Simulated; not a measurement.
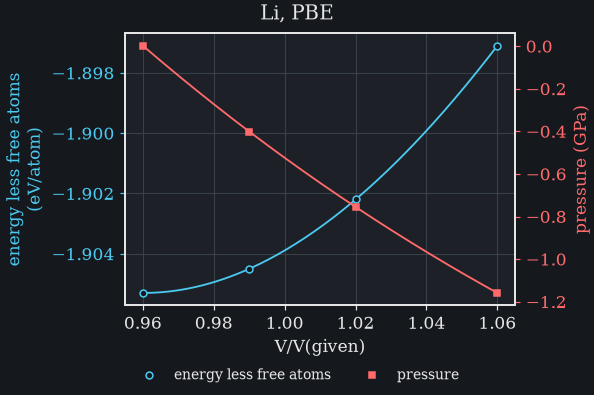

The figure shows the energy less free atoms and pressure against V/V(given) for Li, space group R-3m (No. 166).

The given structure:
```cif
data_structure
_symmetry_space_group_name_H-M 'P 1'
_symmetry_Int_Tables_number 1
_cell_length_a 7.7966
_cell_length_b 7.7966
_cell_length_c 7.7967
_cell_angle_alpha 22.942
_cell_angle_beta 22.942
_cell_angle_gamma 22.941
_cell_volume 63.20
loop_
_atom_site_label
_atom_site_type_symbol
_atom_site_fract_x
_atom_site_fract_y
_atom_site_fract_z
_atom_site_occupancy
Li1 Li 0.00000 0.00000 0.00000 1
Li2 Li 0.22200 0.22200 0.22200 1
Li3 Li 0.77800 0.77800 0.77800 1
```

Calculation: periodic Kohn-Sham DFT of a crystal at fixed atoms, scaled to the stated factor times the given cell; pressure positive in compression, energy less spherical unpolarised free atoms. Level: PBE.

method all-electron LAPW; relativity scalar; k mesh 12×12×12; occupations Fermi–Dirac; smearing width 0.05 eV; basis error target 1 (meV/atom); nucleus Gaussian.

V(given) is 21.07 Å³/atom.

Question: Read off the course of the energy less free atoms.

Answer: It rises from −1.9053 eV/atom at V/V(given) 0.96 to −1.8971 eV/atom at 1.06.

Question: What does the pressure do across the range?

Answer: It falls from 0.002 GPa at V/V(given) 0.96 to −1.159 GPa at 1.06.

Caveats: the atomic fractions, and in a volume scan the shape, are frozen while scaling, which makes layered, chain and framework solids too stiff.

Run times: 4 timed runs behind this (inputs of 3 atoms) needed 6.6 to 7.1 s of wall time each, on one thread of Arm Neoverse V1. Launch command: `dft run input.yaml --threads 1 --pin off --max-ram 6144MiB --backend cpu --events-out ev --progress --plain --runs-dir out`. The hosts were shared with other jobs. The program was a development build.
